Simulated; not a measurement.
# LiVO2 (P1): convergence with k mesh

Aim: find how far k mesh must go before the results for LiVO2 settle, at r2SCAN. This setting moves, with any that are tied to it; all else stays.

Program: an electronic-structure code. These are calculated values, not measurements. Logs are shortened: lines on timing, memory, paths and dates and some standing lists are left out, and cuts for length are marked.

## Step 1: The cell of the first run

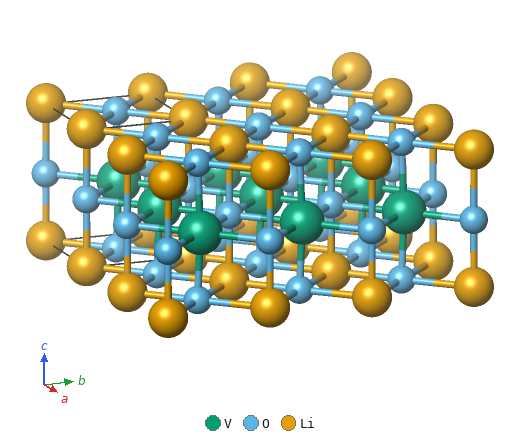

The structure, seen slightly off an axis (vanadium teal, oxygen blue, lithium amber).

The cell comes from a database or a generator and needn't be the stable form of this composition.

The cell isn't the ideal one: atoms moved at random, drawn with an rms of 0.05 Å.

## Step 2: With k mesh 3 × 3 × 2

Contents of input.yaml:

```yaml
crystal:
  lattice:
    - [3.029525, 0.0, 0.0]
    - [0.0, 3.029525, 0.0]
    - [0.0, 0.0, 3.917998]
  atoms:
    - { symbol: V, position: [0.503511, 0.51219, 0.497003], spin: 2.0 }
    - { symbol: O, position: [0.488458, 0.491351, 0.005272] }
    - { symbol: O, position: [-0.011638, 0.00089, 0.494606] }
    - { symbol: Li, position: [0.000645, -0.002068, 0.008296] }
hamiltonian:
  xc: r2scan
  pseudopotentials: { kind: paw, level: accurate }
magnetization:
  spin_polarized: true
kpoints:
  mp_grid: { grid: [3, 3, 2] }
scf:
  occupations: { method: cold, width: 0.1 }
output:
  forces: true
  stress: true
  eigenvalues: true
```

Potentials or basis: built-in PAW earlier set.

Run with:

```
$ dft run input.yaml --threads 2 --pin off --max-ram 5632MiB --backend cpu --events-out ev --progress --plain --runs-dir out
```

Log:

```text
Warning: RAYON_NUM_THREADS=2 ignored (pool sized by the plan → 2); use --threads N
Li: no accurate dataset and no `high` cutoffs over those recommended for this run, though `hamiltonian.pseudopotentials.level` is `accurate`: for each of these the run reads a file's first dataset; to run at a higher cutoff, type a higher `basis.ecutwfc`
Engine: dft, aarch64-unknown-linux-gnu
Pseudopotentials: kind: paw, level: accurate
Pseudopotential: V, paw, valence charge 13, recommended cutoff 930 eV (high), V.paw
Pseudopotential: O, paw, valence charge 6, recommended cutoff 900 eV (normal), O.paw#accurate
Pseudopotential: Li, paw, valence charge 3, recommended cutoff 780 eV (meta_gga), Li.paw
Functional definition: r2SCAN
  parameter k0 = 0.174
  parameter k1 = 0.065
  parameter a1 = 4.9479
  exchange = r2scan_x(k0 = k0, k1 = k1, a1 = a1)
  correlation = r2scan_c
Crystal: 4 atoms, lattice volume = 35.959 Å³
Basis set: ecut = 930 eV, 2339 PW (Γ), exchange–correlation on 160×160×192 points (64 copies of the dense FFT grid, shifted against one another)
Bands: 19, of which v1, the nominal top of the filled ones, is band 14 counted from 1 (13 counted from 0)
Symmetry: 1 space group operations
Space group: P1 (ITA 1), of the structure as read, at distance tolerance 3.3e-5 Å
Magnetic group: BNS 1.1 (UNI 1), of the structure as read, at distance tolerance 3.3e-5 Å
k-points: 10 of 18 (time reversal used)
Non-local potential: V, projectors of the file, l = 0: 2, l = 1: 2, l = 2: 2, l = 3: 1
Non-local potential: O, projectors of the file, l = 0: 2, l = 1: 2, l = 2: 2, l = 3: 1
Non-local potential: Li, projectors of the file, l = 0: 2, l = 1: 1, l = 2: 2
PAW form: soft (Blöchl's): semilocal exchange-correlation on the pseudo side does not see the compensation charge
PAW frozen core: V, regenerated for the run's functional (the file was generated under x = pbe(κ = 0.804, μ = 0.2195149727645171), c = pbe(β = 0.06672455060314922))
PAW frozen core: O, as the file was generated: its core relaxes under this functional
PAW one-centre angular grid: V, 590 points (default); XC on 160 Gauss nodes
[... 32 lines left out ...]
Free energy (F): -4263.979109 eV
Harris-Foulkes:  -4263.979109 eV  (|F-HF|=7.51e-8)
Internal energy: -4263.980936 eV  (E = F + TS)
E sigma→0 (E₀):  -4263.979718 eV
Entropy (-TS):   0.001826 eV (0.457 meV/atom)
Fermi energy:    10.425291 eV
Step filling:    the computed levels leave a gap of 0.5493 eV = 5.5 smearing widths at the electron count; against every level under it full and every level over it empty, smearing changes F+E_penalty+E_count by +1.803 meV and its σ→0 estimate by +1.194 meV
--- Per-component energies (eV) ---
  E_band       = -310.096709
  E_kinetic    = 1181.258654
  E_local      = -2637.427074  (includes V_loc(G=0)·N_el)
  E_nonlocal   = 359.457884
  E_hartree    = 743.864685
  E_xc         = -406.496135
  E_vxc        = -570.124149  (∫ρ·V_xc dr)
  E_paw        = -1353.010085  (= ΣΔE_a, less E_core_relax)
  E_vpaw       = -167.547316  (= ΣTr[D̂ρ^β], less what the cores' own moments, if any, meet on the grid)
  E_core_relax = -0.017209  (the energy of the cores' relaxation)
  E_aug_tail   = 0.000057  (compensation charges beyond the density's cutoff)
  E_vtau       = 36.556467  (kinetic-family band-sum trace: ∫τ·v_τ [+ j·A + Jᵃ·Aᵃ] dr)
  E_ewald      = -2151.346270
  E_core_change = -0.265440  (= ΣΔE_core)
  E_smearing   = 0.001826  (= −TS)
  E_closure    = 0.000000  (closes the sum)
  Σ components = -4263.979109   (vs F -4263.979109, Δ=0.00e0)
--- Forces (eV/Å), atoms counted from 1 ---
  atom   1  V     -0.18874177    -0.28976308     0.24230100
  atom   2  O      0.17360620     0.31711870    -0.30211473
  atom   3  O      0.03686720    -0.07888527     0.35825950
  atom   4  Li    -0.02155687     0.05160967    -0.29813706
  max |Σ_I F_I| component: 3.09e-4 eV/Å
--- Stress (GPa, compression-positive) ---
       -6.185534       0.366591      -0.021806
        0.366589      -6.277527      -0.069028
       -0.021819      -0.069058     -15.475244
  P = ⅓ Tr σ = -9.3128 GPa (-93.128 kbar)
--- Band table (eV; the first three rows and the last of 20) ---
  k-point 0 ↑: bands = ["-57.8172", "-35.5780", "-30.5812", "-30.4694", "-30.4676", "-10.3191", "-8.9477", "4.3765", "6.1265", "6.2019", "7.5312", "7.6794", "8.0248", "8.0731", "9.7953", "9.8681", "11.5359", "11.6668", "15.5780"]
  k-point 1 ↑: bands = ["-57.8167", "-35.5776", "-30.6085", "-30.4683", "-30.4665", "-10.1078", "-8.7917", "3.9368", "5.9126", "6.4494", "6.5306", "6.6410", "6.6699", "7.6252", "11.3703", "11.3767", "11.5441", "12.5754", "19.1672"]
  k-point 2 ↑: bands = ["-57.8071", "-35.5713", "-30.5920", "-30.5708", "-30.4540", "-9.7261", "-8.9786", "3.7713", "4.7482", "5.1846", "6.3589", "6.8370", "7.9210", "9.4126", "9.8992", "10.3376", "12.7535", "13.8468", "17.7204"]
  k-point 9 ↓: bands = ["-55.3934", "-35.5669", "-28.4474", "-27.9866", "-27.9723", "-9.4690", "-8.6743", "4.1632", "4.7420", "4.8993", "5.2589", "5.4447", "7.4085", "13.3348", "13.4177", "13.6886", "14.0567", "15.8271", "20.6002"]
```

Wall time 17 s (2 threads of Arm Neoverse V2, shared host); peak memory 0.66 GiB.

Results:

```
Free energy            : -4263.9791 eV
Pressure               : -9.3 GPa
Largest force          : 0.471 eV/Å
Band gap on the k mesh : none (metal or under the smearing width)
Net moment             : 2.00 μB per cell
Absolute moment        : 2.30 μB per cell
Site moments           : V +1.55; O -0.13, +0.06; Li -0.00 μB
```

## Step 3: With k mesh 3 × 3 × 3

input.yaml: that of step 2 with these lines changed.

```diff
@@ -16,3 +16,3 @@
 kpoints:
-  mp_grid: { grid: [3, 3, 2] }
+  mp_grid: { grid: [3, 3, 3] }
 scf:
```

Potentials or basis: built-in PAW earlier set.

Run with:

```
$ dft run input.yaml --threads 2 --pin off --max-ram 5632MiB --backend cpu --events-out ev --progress --plain --runs-dir out
```

Wall time 28 s (2 threads of Arm Neoverse V2, shared host); peak memory 0.69 GiB.

What came out:

* Free energy: -4263.9014 eV
* Pressure: -9.1 GPa
* Largest force: 0.477 eV/Å
* Band gap on the k mesh: none (metal or under the smearing width)
* Net moment: 2.00 μB per cell
* Absolute moment: 2.17 μB per cell
* Site moments: V +1.53; O -0.08, +0.04; Li -0.00 μB

## Step 4: With k mesh 4 × 4 × 3

input.yaml: that of step 3 with these lines changed.

```diff
@@ -16,3 +16,3 @@
 kpoints:
-  mp_grid: { grid: [3, 3, 3] }
+  mp_grid: { grid: [4, 4, 3] }
 scf:
```

Run with:

```
$ dft run input.yaml --threads 2 --pin off --max-ram 5632MiB --backend cpu --events-out ev --progress --plain --runs-dir out
```

Wall time 2.2 min (2 threads of Arm Neoverse V2, shared host); peak memory 0.72 GiB.

What came out:

| Quantity | Value |
| --- | --- |
| Free energy | -4263.9222 eV |
| Pressure | -9.0 GPa |
| Largest force | 0.457 eV/Å |
| Band gap on the k mesh | none (metal or under the smearing width) |
| Net moment | 2.00 μB per cell |
| Absolute moment | 2.18 μB per cell |
| Site moments | V +1.53; O -0.08, +0.05; Li -0.00 μB |

## Step 5: With k mesh 5 × 5 × 4

input.yaml: that of step 4 with these lines changed.

```diff
@@ -16,3 +16,3 @@
 kpoints:
-  mp_grid: { grid: [4, 4, 3] }
+  mp_grid: { grid: [5, 5, 4] }
 scf:
```

Run with:

```
$ dft run input.yaml --threads 2 --pin off --max-ram 5632MiB --backend cpu --events-out ev --progress --plain --runs-dir out
```

Run time: 72 s. Hardware: 2 threads of Arm Neoverse V2, shared host; peak memory 0.74 GiB.

Results:

- Free energy: -4263.9491 eV
- Pressure: -9.3 GPa
- Largest force: 0.458 eV/Å
- Band gap on the k mesh: none (metal or under the smearing width)
- Net moment: 2.00 μB per cell
- Absolute moment: 2.16 μB per cell
- Site moments: V +1.53; O -0.07, +0.04; Li -0.00 μB

## Step 6: With k mesh 6 × 6 × 5

input.yaml: that of step 5 with these lines changed.

```diff
@@ -16,3 +16,3 @@
 kpoints:
-  mp_grid: { grid: [5, 5, 4] }
+  mp_grid: { grid: [6, 6, 5] }
 scf:
```

Potentials or basis: built-in PAW earlier set.

Run with:

```
$ dft run input.yaml --threads 2 --pin off --max-ram 5632MiB --backend cpu --events-out ev --progress --plain --runs-dir out
```

It took 80 s on 2 threads of Arm Neoverse V2, shared host; peak memory 0.83 GiB.

It converged, with:

```yaml
Free_energy: -4263.9740 eV
Pressure: -9.4 GPa
Largest_force: 0.478 eV/Å
Band_gap_on_the_k_mesh: none (metal or under the smearing width)
Net_moment: 2.00 μB per cell
Absolute_moment: 2.18 μB per cell
Site_moments: V +1.53; O -0.08, +0.04; Li -0.00 μB
```

## Step 7: With k mesh 8 × 8 × 6

input.yaml: that of step 6 with these lines changed.

```diff
@@ -16,3 +16,3 @@
 kpoints:
-  mp_grid: { grid: [6, 6, 5] }
+  mp_grid: { grid: [8, 8, 6] }
 scf:
```

Run with:

```
$ dft run input.yaml --threads 2 --pin off --max-ram 5632MiB --backend cpu --events-out ev --progress --plain --runs-dir out
```

It took 1.7 min on 2 threads of Arm Neoverse V2, shared host; peak memory 1.1 GiB.

Results (log left out):

```
Free energy            : -4263.9795 eV
Pressure               : -9.4 GPa
Largest force          : 0.502 eV/Å
Band gap on the k mesh : none (metal or under the smearing width)
Net moment             : 2.00 μB per cell
Absolute moment        : 2.20 μB per cell
Site moments           : V +1.54; O -0.09, +0.05; Li -0.00 μB
```

## Step 8: With k mesh 10 × 10 × 8

input.yaml: that of step 7 with these lines changed.

```diff
@@ -16,3 +16,3 @@
 kpoints:
-  mp_grid: { grid: [8, 8, 6] }
+  mp_grid: { grid: [10, 10, 8] }
 scf:
```

Run with:

```
$ dft run input.yaml --threads 2 --pin off --max-ram 5632MiB --backend cpu --events-out ev --progress --plain --runs-dir out
```

It took 3.3 min on 2 threads of Arm Neoverse V2, shared host; peak memory 1.8 GiB.

The run converged. Its results:

```
Free energy            : -4263.9781 eV
Pressure               : -9.4 GPa
Largest force          : 0.495 eV/Å
Band gap on the k mesh : none (metal or under the smearing width)
Net moment             : 2.00 μB per cell
Absolute moment        : 2.20 μB per cell
Site moments           : V +1.53; O -0.09, +0.05; Li -0.00 μB
```

## Step 9: With k mesh 12 × 12 × 9

input.yaml: that of step 8 with these lines changed.

```diff
@@ -16,3 +16,3 @@
 kpoints:
-  mp_grid: { grid: [10, 10, 8] }
+  mp_grid: { grid: [12, 12, 9] }
 scf:
```

Potentials or basis: built-in PAW earlier set.

Run with:

```
$ dft run input.yaml --threads 2 --pin off --max-ram 5632MiB --backend cpu --events-out ev --progress --plain --runs-dir out
```

Wall time 5.3 min (2 threads of Arm Neoverse V2, shared host); peak memory 2.5 GiB.

Results (log left out):

| Property | Result |
| --- | --- |
| Free energy | -4263.9760 eV |
| Pressure | -9.4 GPa |
| Largest force | 0.491 eV/Å |
| Band gap on the k mesh | none (metal or under the smearing width) |
| Net moment | 2.00 μB per cell |
| Absolute moment | 2.19 μB per cell |
| Site moments | V +1.53; O -0.09, +0.05; Li -0.00 μB |

## Step 10: With k mesh 14 × 14 × 11

input.yaml: that of step 9 with these lines changed.

```diff
@@ -16,3 +16,3 @@
 kpoints:
-  mp_grid: { grid: [12, 12, 9] }
+  mp_grid: { grid: [14, 14, 11] }
 scf:
```

Run with:

```
$ dft run input.yaml --threads 2 --pin off --max-ram 5632MiB --backend cpu --events-out ev --progress --plain --runs-dir out
```

It took 7.4 min on 2 threads of Arm Neoverse V2, shared host.

The calculation hadn't finished when its time ran out.

## Step 11: The series at a glance

```tsv
k mesh	energy less the tightest run, at zero smearing (meV/atom)	pressure (GPa)	largest force (eV/Å)	absolute moment (μB)	SCF cycles	CPU time (s)	peak memory (GiB)
3 × 3 × 2	-0.95	-9.31	0.471	2.30	13	33	0.66
3 × 3 × 3	18.38	-9.12	0.477	2.17	20	56	0.69
4 × 4 × 3	13.29	-9.05	0.457	2.18	32	260	0.72
5 × 5 × 4	6.88	-9.32	0.458	2.16	24	140	0.74
6 × 6 × 5	0.57	-9.43	0.478	2.18	17	160	0.83
8 × 8 × 6	-0.86	-9.36	0.502	2.20	12	200	1.1
10 × 10 × 8	-0.55	-9.43	0.495	2.20	12	390	1.8
12 × 12 × 9	0.00	-9.42	0.491	2.19	12	620	2.5
14 × 14 × 11	timed out after 440 s	-	-	-	-	-	-
```

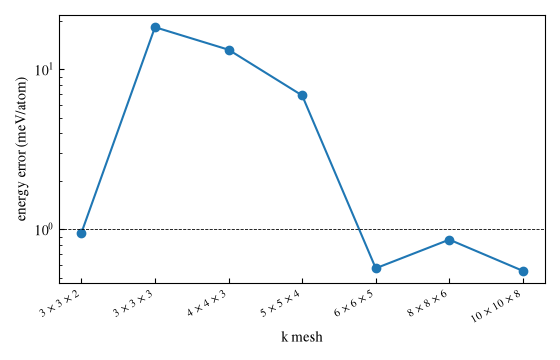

Size of the energy error against the tightest run, which is left out; errors under 0.01 meV/atom are drawn at 0.01, and the dashed line marks 1 meV/atom.

Against the tightest run, the energy stays within 1 meV/atom from 6 × 6 × 5 on; the pressure stays within 0.1 GPa from 5 × 5 × 4 on; the largest force stays within 0.005 eV/Å from 10 × 10 × 8 on; the absolute moment stays within 0.02 μB from 6 × 6 × 5 on. Meshes of other sizes hit other points, so gaps and Fermi surfaces needn't settle smoothly. The tightest run that finished is the yardstick and may itself not be fully converged.

Caveats: the magnetic or orbital state may not be the lowest; semilocal functionals often make such compounds metallic where correlation or magnetic order opens a gap, which also shifts bond lengths; the PAW data sets come from PBE, with cores solved anew for the run's functional, which leaves a small shift of forces and pressure.
